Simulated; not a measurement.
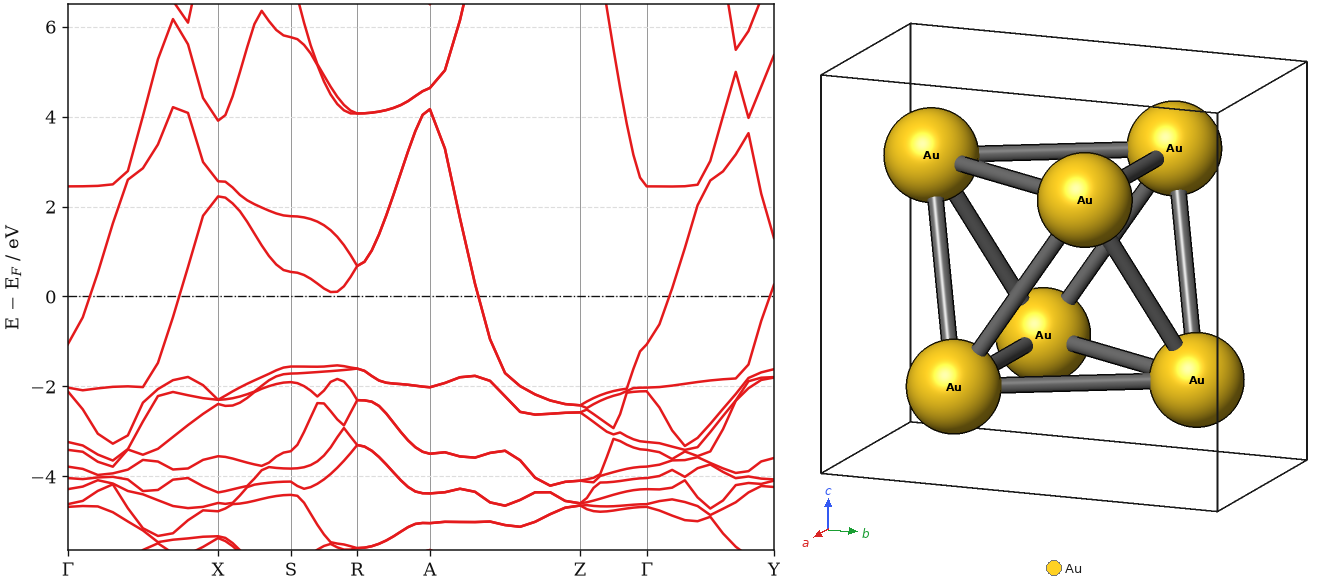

Band structure, beside the structure. Energies are counted from the Fermi level. The path runs straight from each named point to the next.

Input of the run:

```yaml
crystal:
  lattice:
    - [1.411309965, -2.555933025, 0.0]
    - [1.411309965, 2.555933025, 0.0]
    - [0.0, 0.0, 4.89316961]
  atoms:
    - { symbol: Au, position: [0.33467203, 0.66532797, 0.25] }
    - { symbol: Au, position: [0.66532797, 0.33467203, 0.75] }
kpoints:
  mp_grid: { grid: [11, 11, 6] }
  band_path:
    path:
      - [0.0, 0.0, 0.0]
      - [0.3262229733, 0.3262229733, 0.0]
      - [0.0, 0.5, 0.0]
      - [0.0, 0.5, 0.5]
      - [0.3262229733, 0.3262229733, 0.5]
      - [0.0, 0.0, 0.5]
      - [0.0, 0.0, 0.0]
      - [-0.5, 0.5, 0.0]
    npoints: 10
scf:
  occupations: { method: fermi_dirac, width: 0.05 }
hamiltonian:
  xc: pbesol
  pseudopotentials: { kind: all_electron, lapw: { basis_error: 0.001 } }
output:
  forces: true
  stress: true
  eigenvalues: true
```

System: Au, space group Cmcm (No. 63), 2 atoms in the primitive cell.

Level of theory: PBEsol, all-electron LAPW, no spin polarisation, no spin-orbit coupling, 11×11×6 k mesh, Fermi-Dirac smearing of 0.05 eV.

> Does this material conduct, going by its bands?

A metal: 2 bands cross the Fermi level along this path.

> Which levels at Γ lie nearest to the Fermi level?

At Γ the nearest levels lie 1.07 eV below and 2.45 eV above the Fermi level.

Spin-orbit coupling is left out, which matters for Au. The cell is at −5 GPa in this functional. This isn't the form of Au at room conditions, which is fcc. Bands are joined in order of energy, so crossings between the computed points show as kinks or gaps. In reduced coordinates of the cell that was run, X is (0.326, 0.326, 0), S is (0, 0.5, 0), R is (0, 0.5, 0.5), A is (0.326, 0.326, 0.5), Z is (0, 0, 0.5) and Y is (−0.5, 0.5, 0).

Timing: the PBEsol band structure behind this (2 atoms in its input) needed 78 s (wall time) on one thread of Arm Neoverse V1, with a peak memory of 0.65 GiB. Launch command: `dft run input.yaml --threads 1 --pin off --max-ram 3072MiB --backend cpu --events-out ev --progress --plain --runs-dir out`. The host was shared, so the time is rough. The program was a development build.
